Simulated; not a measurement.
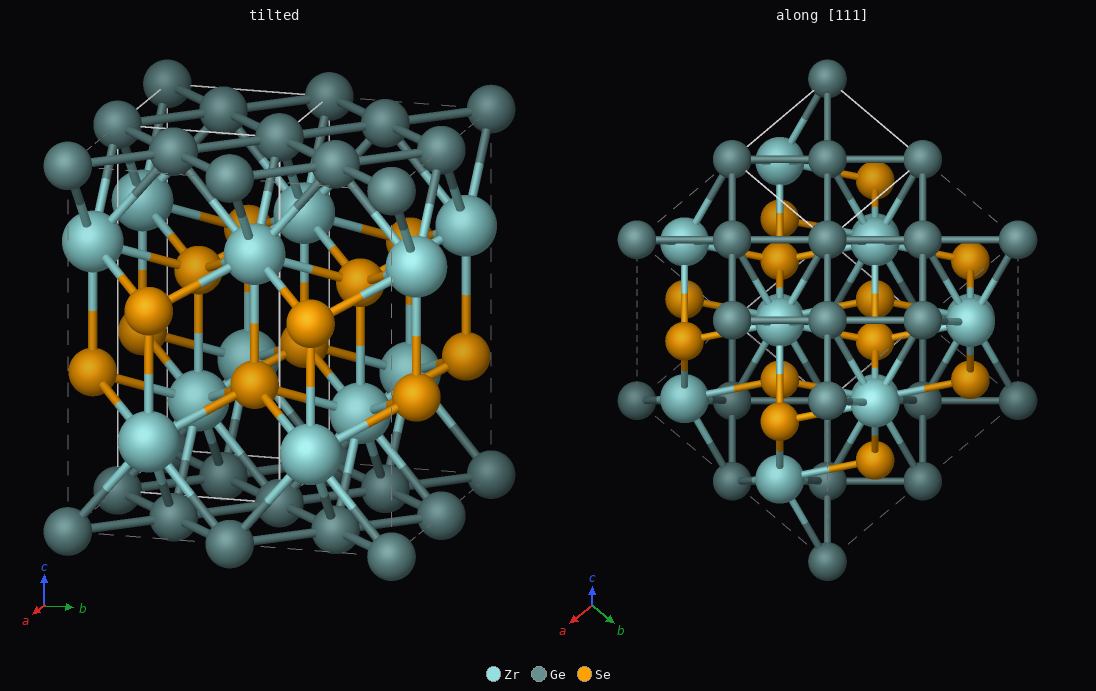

A ball-and-stick rendering, viewed slightly off an axis and along [111]. One conventional unit cell is drawn solid; the view covers 2×2×1 cells. Cell: a = 3.706 Å, b = 3.706 Å, c = 8.271 Å, α = 90.00°, β = 90.00°, γ = 90.00°.

In words:

The solid is ZrGeSe. The symmetry is that of P4/nmm (No. 129), on a primitive tetragonal lattice. Prototype: PbFCl type. Atoms per cell: 6 (2 Zr, 2 Ge, 2 Se). Zr is linked to five Se and four Ge (about 2.8 to 3.0 Å to Se, 2.9 Å to Ge). Around each Ge lie four Zr and four Ge (about 2.9 Å to Zr, 2.6 Å to Ge). The Se atoms are each bonded to five Zr at about 2.8 to 3.0 Å. Some metal-metal contacts may not be counted. The bonds build a three-dimensional framework.

The structure comes from a structure as deposited in the Crystallography Open Database. Earlier steps of the study may have refined or changed the cell and positions. It was the input of a calculation with the program.

Cost: the run behind this (6 atoms in its input) took 32 s (wall time) on 2 threads (processor not recorded). The program was a development build.
